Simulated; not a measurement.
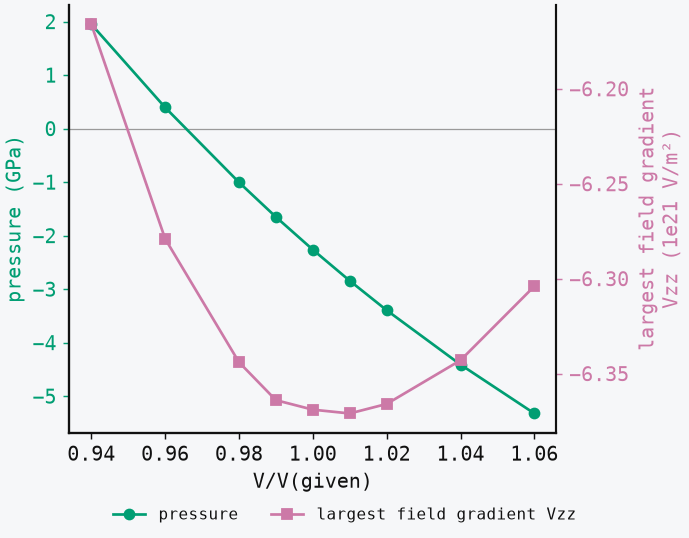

Computed with an electronic-structure code: periodic Kohn-Sham DFT of a crystal at fixed atoms, scaled to the stated factor times the given cell; pressure positive in compression. Level: PBEsol.

method frozen-core PAW; relativity scalar; k mesh 13×13×7; occupations Fermi–Dirac; smearing width 0.03 eV; wave cutoff 420 eV; PAW set soft_2.

Cell as given: a = 3.777 Å, b = 3.777 Å, c = 6.498 Å, α = 90.00°, β = 90.00°, γ = 120.00°; 3 atoms.

**Figure.** Pressure and largest field gradient Vzz against V/V(given) for TiTe₂, space group P-3m1 (No. 164).

V(given) is 26.76 Å³/atom.

The pressure falls from 1.951 GPa at V/V(given) 0.94 to −5.324 GPa at 1.06, and changes sign near 0.97. The largest field gradient Vzz goes from −6.166 1e21 V/m² at V/V(given) 0.94 to −6.304 1e21 V/m² at 1.06, not monotonically, with a low of −6.371 1e21 V/m² at 1.01. The volume at zero pressure from a fit of the pressures is 25.8 Å³/atom. The bulk modulus from that fit is 69.2 GPa.

Keep in mind: PAW files made with PBE; field gradient without spin-orbit coupling on heavy atoms; no gap: field gradients move with the k mesh; no spin-orbit coupling on heavy atoms; the atomic fractions, and in a volume scan the shape, are frozen while scaling, which makes layered, chain and framework solids too stiff.

Cost: 9 timed runs behind this (inputs of 3 atoms) took 8.3 to 92 s of wall time each (median 24 s), on one thread of AMD EPYC 7R43 (Zen 3) or Intel Xeon 6975P-C (Granite Rapids). Launch command: `dft run input.yaml --threads 1 --pin off --max-ram 4096MiB --backend cpu --events-out ev --progress --plain --runs-dir out`. The hosts were shared, and the program was a development build.
